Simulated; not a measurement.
K₂PtC₂: single-point calculation

System: K₂PtC₂ (5 atoms in the cell).
Method: DFT, PBE, plane waves, PAW, no spin polarisation.

The structure derives from a Materials Project entry. The geometry comes from this level: r2SCAN. It belongs to a series of runs on one base structure; here: scf.mixing.ndim = 30. Figures and captions count atoms from 1; the log counts them from 0 in places.

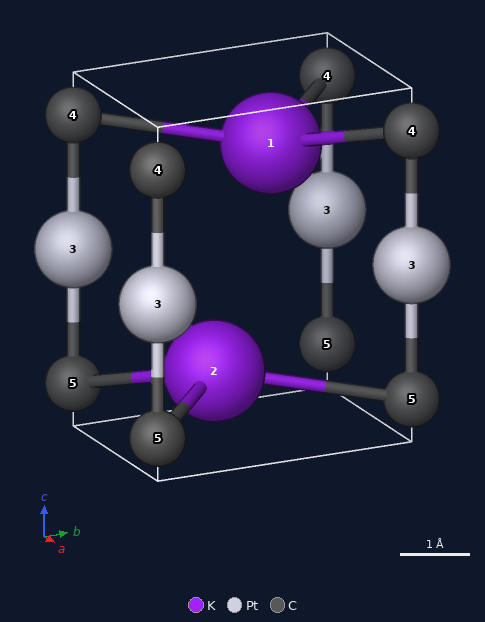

**Figure 1.** The structure as given in the input (ball-and-stick view of the cell of the calculation, seen slightly off an axis; atoms are numbered from 1 in the order of the input). An atom can appear more than once, as a periodic image.

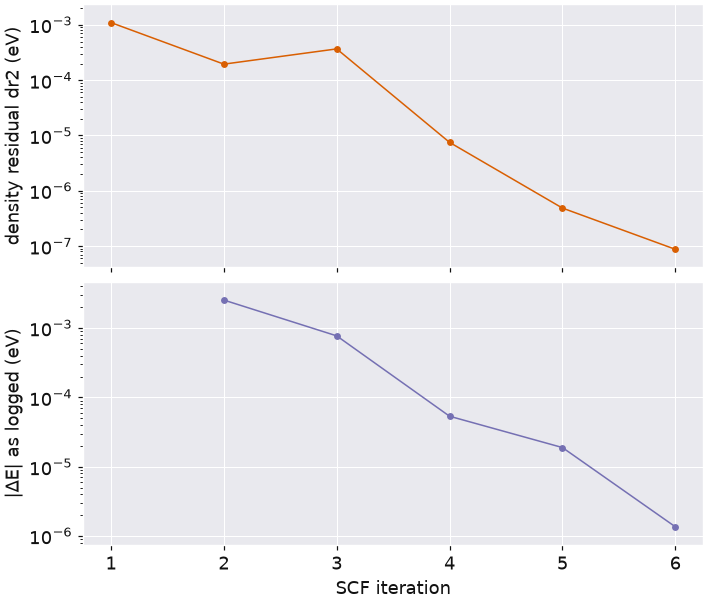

**Figure 2.** Convergence of the self-consistent field: density residual dr2 and size of the energy change against the SCF iteration. The residual falls almost steadily, with no more than small rises.

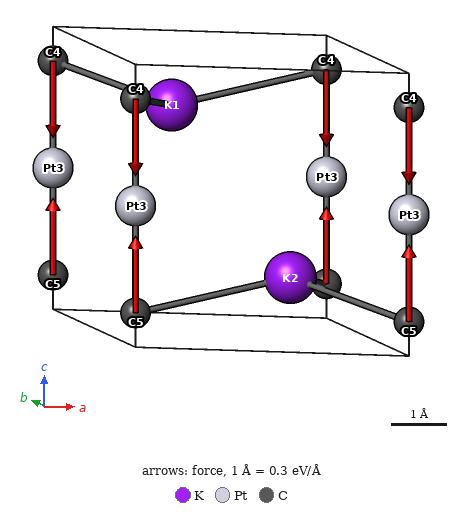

**Figure 3.** Forces on the atoms as red arrows (ball-and-stick view of the cell of the calculation, seen slightly off an axis; atoms are numbered from 1 in the order of the input); the smallest are left out. The largest act on C4, C5 (0.43 eV/Å). The geometry is not a stationary point of this energy.

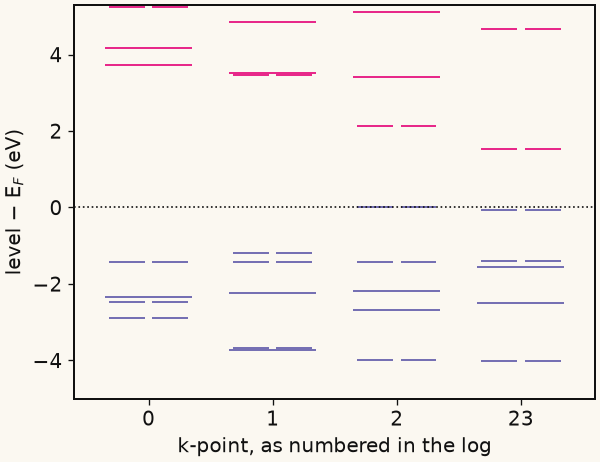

**Figure 4.** Kohn–Sham levels near the Fermi level (dotted) at the few k-points that the log prints; levels within 0.02 eV of each other stand side by side. Among these points the highest filled and lowest empty levels are 1.53 eV apart; the gap on the full mesh, 0.97 eV, has an edge at a point that isn't printed.

The input and output of the run follow.

Input file:
```yaml
crystal:
  lattice:
    - [5.1219306635, 0.0, 0.0]
    - [-2.5609653317, 4.435722071, 0.0]
    - [0.0, 0.0, 5.2153693289]
  atoms:
    - { symbol: K, position: [0.3333333333, 0.6666666667, 0.7775020725] }
    - { symbol: K, position: [0.6666666667, 0.3333333333, 0.2224979275] }
    - { symbol: Pt, position: [0.0, 0.0, 0.5] }
    - { symbol: C, position: [0.0, 0.0, 0.878862354] }
    - { symbol: C, position: [0.0, 0.0, 0.121137646] }
kpoints:
  mp_grid: { grid: [6, 6, 4] }
hamiltonian:
  xc: pbe
scf:
  occupations: { method: fixed }
  n_extra_bands: 5
  mixing: { ndim: 30 }
  max_iter: 82
output:
  forces: true
  stress: true
  eigenvalues: true
```

Launched with:
```bash
dft run input.yaml --threads 4 --pin off --max-ram 4608MiB --backend cpu --events-out ev --progress --plain --runs-dir out
```

Output:
```
scf.n_extra_bands = 5 over 22 filled bands (N_el = 44.0): the run solves 27 bands
Engine: dft, aarch64-unknown-linux-gnu
Pseudopotentials: kind: paw
Pseudopotential: K, paw, valence charge 9, recommended cutoff 420 eV (normal), K.paw
Pseudopotential: Pt, paw, valence charge 18, recommended cutoff 420 eV (normal), Pt.paw
Pseudopotential: C, paw, valence charge 4, recommended cutoff 420 eV (normal), C.paw
Functional definition: PBE
  parameter kappa = 0.804
  parameter beta = 0.06672455060314922
  exchange = pbe_x(kappa = kappa, mu = beta*pi^2/3)
  correlation = pbe_c(beta = beta)
Crystal: 5 atoms, lattice volume = 118.490 Å³
Basis set: ecut = 420 eV, 2339 PW (Γ), exchange–correlation on 72×72×72 points (8 copies of the dense FFT grid, shifted against one another)
Bands: 27, of which v1, the nominal top of the filled ones, is band 22 counted from 1 (21 counted from 0)
Symmetry: 12 space group operations
Space group: P-3m1 (ITA 164), of the structure as read, at distance tolerance 4.9e-5 Å
k-points: 24 of 144
Non-local potential: K, projectors of the file, l = 0: 3, l = 1: 2, l = 2: 2
Non-local potential: Pt, projectors of the file, l = 0: 3, l = 1: 2, l = 2: 2, l = 3: 1
Non-local potential: C, projectors of the file, l = 0: 2, l = 1: 2, l = 2: 1
PAW form: soft (Blöchl's): semilocal exchange-correlation on the pseudo side does not see the compensation charge
PAW one-centre angular grid: K, 110 points (default); XC on 64 Gauss nodes
PAW one-centre angular grid: Pt, 590 points (default); XC on 64 Gauss nodes
PAW one-centre angular grid: C, 110 points (default); XC on 64 Gauss nodes
Initial density: superposition of atomic densities (neutral atoms: chi_scale 0, normalization atom), corrected by the library's trained network
Initial wavefunctions: pseudopotential atomic-orbital guess
Functional: x = pbe(κ = 0.804, μ = 0.2195149727645171), c = pbe(β = 0.06672455060314922)
SCF iter   1: F=—  HF=-16100.929108 eV  |F-HF|=—  |Δ(HF+E_count)|=         —  Δρ=1.38e-3  dr2=1.10e-3  ethr=1.77e-3  ⟨swp⟩=5.0  Hψ=2412  notcnv=0  defer=70
preconditioner: auto → none  [insulator: Δε(μ)=0.965 eV  Ē_g=11.586 eV  n_scr=20 (ndim 30)  ℏωp=19.3 eV  f_vac=0.147  ε∞_Penn≈3.8]
SCF iter   2: F=—  HF=-16100.931645 eV  |F-HF|=—  |Δ(HF+E_count)|=   2.54e-3  Δρ=5.65e-4  dr2=1.95e-4  ethr=2.49e-6  ⟨swp⟩=2.8  Hψ=1411  notcnv=0  defer=72
SCF iter   3: F=—  HF=-16100.932418 eV  |F-HF|=—  |Δ(HF+E_count)|=   7.73e-4  Δρ=4.29e-4  dr2=3.68e-4  ethr=4.44e-7  ⟨swp⟩=2.2  Hψ=1063  notcnv=0  defer=72
SCF iter   4: F=—  HF=-16100.932364 eV  |F-HF|=—  |Δ(HF+E_count)|=   5.35e-5  Δρ=9.15e-5  dr2=7.50e-6  ethr=4.44e-7  ⟨swp⟩=2.2  Hψ=844  notcnv=0  defer=56
SCF iter   5: F=—  HF=-16100.932345 eV  |F-HF|=—  |Δ(HF+E_count)|=   1.89e-5  Δρ=2.63e-5  dr2=4.86e-7  ethr=1.71e-8  ⟨swp⟩=2.0  Hψ=1008  notcnv=0  defer=42
SCF iter   6: F=-16100.932347 eV  HF=-16100.932347 eV  |F-HF|=7.37e-10  |Δ(HF+E_count)|=   1.36e-6  Δρ=8.24e-6  dr2=8.73e-8  ethr=2.27e-10  ⟨swp⟩=11.4  Hψ=3696  notcnv=0
SCF 1 converged in 6 iterations: F = -16100.932347 eV  dr2 = 8.73e-8
  greatest PAW one-centre occupation: 1.000 electrons in one spin orbital (limit 2), on the Pt atom at site 2 (counted from 0), in its partial waves of l = 0
SCF converged after 6 iterations
Free energy (F): -16100.932347 eV
Harris-Foulkes:  -16100.932347 eV  (|F-HF|=7.37e-10)
Internal energy: -16100.932347 eV  (E = F + TS)
E sigma→0 (E₀):  -16100.932347 eV
Fermi energy:    5.827710 eV
--- Per-component energies (eV) ---
  E_band       = -609.761409
  E_kinetic    = 1324.285533
  E_local      = -4553.244677  (includes V_loc(G=0)·N_el)
  E_nonlocal   = 280.496956
  E_hartree    = 1725.236796
  E_xc         = -628.053275
  E_vxc        = -751.064050  (∫ρ·V_xc dr)
  E_paw        = -11216.303298  (= ΣΔE_a)
  E_vpaw       = -360.717946  (= ΣTr[D̂ρ^β])
  E_aug_tail   = 0.000218  (compensation charges beyond the density's cutoff)
  E_ewald      = -3033.350600
  E_smearing   = -0.000000  (= −TS)
  E_closure    = -0.000000  (closes the sum)
  Σ components = -16100.932347   (vs F -16100.932347, Δ=0.00e0)
--- Forces (eV/Å), atoms counted from 1 ---
  atom   1  K     -0.00000000     0.00000000    -0.00795606
  atom   2  K      0.00000000    -0.00000000     0.00795606
  atom   3  Pt     0.00000000     0.00000000     0.00000000
  atom   4  C     -0.00000000    -0.00000000    -0.43194718
  atom   5  C      0.00000000     0.00000000     0.43194718
  max |Σ_I F_I| component: 5.55e-17 eV/Å
--- Stress (GPa, compression-positive) ---
        0.906876      -0.000000       0.000000
        0.000000       0.906876      -0.000000
        0.000000      -0.000000       2.351321
  P = ⅓ Tr σ = 1.3884 GPa (13.884 kbar)
--- Band table (eV; the first three rows and the last of 24) ---
  k-point 0: bands = ["-91.2115", "-45.8764", "-45.2656", "-45.2656", "-24.4400", "-24.3937", "-8.2183", "-7.9824", "-7.9824", "-7.8834", "-7.8538", "-7.8538", "-7.7230", "-0.5359", "0.5033", "2.9428", "2.9428", "3.3659", "3.3659", "3.4910", "4.4080", "4.4080", "9.5668", "10.0087", "11.0703", "11.0703", "11.1967"]
  k-point 1: bands = ["-91.2115", "-45.8764", "-45.2656", "-45.2656", "-24.4351", "-24.3984", "-8.1859", "-7.9663", "-7.9663", "-7.9389", "-7.8694", "-7.8694", "-7.6101", "-1.8126", "2.0884", "2.1656", "2.1656", "3.5792", "4.3975", "4.3975", "4.6498", "4.6498", "9.2849", "9.2849", "9.3393", "10.6764", "11.7809"]
  k-point 2: bands = ["-91.2115", "-45.8764", "-45.2656", "-45.2656", "-24.4283", "-24.4049", "-8.1460", "-7.9911", "-7.9412", "-7.9412", "-7.8939", "-7.8939", "-7.4976", "-2.4864", "1.8373", "1.8373", "3.1489", "3.6543", "4.3975", "4.3975", "5.8277", "5.8277", "7.9668", "7.9668", "9.2420", "10.9503", "11.7827"]
  k-point 23: bands = ["-91.2115", "-45.8764", "-45.2656", "-45.2656", "-24.4152", "-24.4152", "-8.3093", "-8.0974", "-8.0974", "-7.9133", "-7.8440", "-7.8440", "-7.2453", "-2.3871", "1.8034", "1.8034", "3.3230", "4.2740", "4.4375", "4.4375", "5.7571", "5.7571", "7.3535", "7.3535", "10.4940", "10.4940", "11.1760"]
```

Results in brief:

```json
{"quantity": "outcome", "value": "converged"}
{"quantity": "space group (tolerance 0.01 Å)", "value": "P-3m1 (164)"}
{"quantity": "electrons treated", "value": "44"}
{"quantity": "free energy", "value": "−16100.9323 eV"}
{"quantity": "Fermi energy", "value": "5.828 eV"}
{"quantity": "gap on the k-point mesh", "value": "0.97 eV"}
{"quantity": "pressure", "value": "1.39 GPa"}
{"quantity": "largest force (length of the vector)", "value": "0.432 eV/Å"}
{"quantity": "hardware", "value": "4 threads of Arm Neoverse N1, 112 GiB of memory available, shared host"}
{"quantity": "wall time", "value": "2.3 s (CPU time 8 s)"}
{"quantity": "peak memory", "value": "0.42 GiB"}
```

Settings noted for this run: scf.mixing.ndim = 30. Spin–orbit coupling is left out, which matters for Pt.
